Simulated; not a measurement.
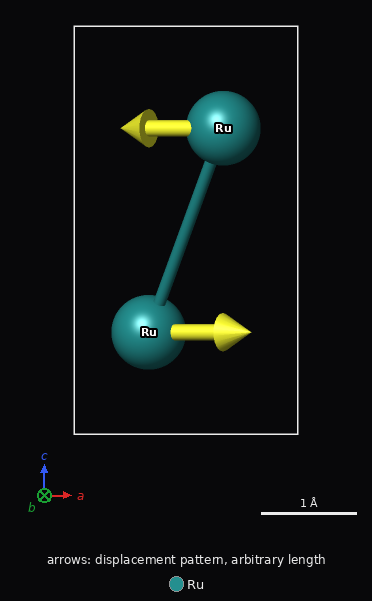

Normal modes of crystalline Ru, space group P6₃/mmc (No. 194), at the zone centre. The optical levels lie at 192 (×2), 251 cm⁻¹. One mode is drawn. The yellow arrows give the relative displacements of the atoms. The picture is a ball-and-stick view of the cell of the calculation, seen along the b axis.

Computed with DFT PBE, scalar-relativistic, plane waves, PAW. (plane-wave cutoff 420 eV; k-point mesh 24 × 24 × 14; occupations gaussian; smearing width 0.15 eV; no spin polarisation)

Question: To which level does it belong?

Answer: The level at 192 cm⁻¹. This is the E₂g mode (doubly degenerate; one member of the set is drawn), the lowest optical level, Raman-active by symmetry. All motion is along a; atoms of one kind move against one another, with no net shift of their sublattice.

Time and hardware: the PBE phonon run behind this took 28 s (wall time) on 2 threads of virtual AMD Turin (Zen 5), with a peak memory of 1.5 GiB. The host was shared with other jobs. The program was a development build.
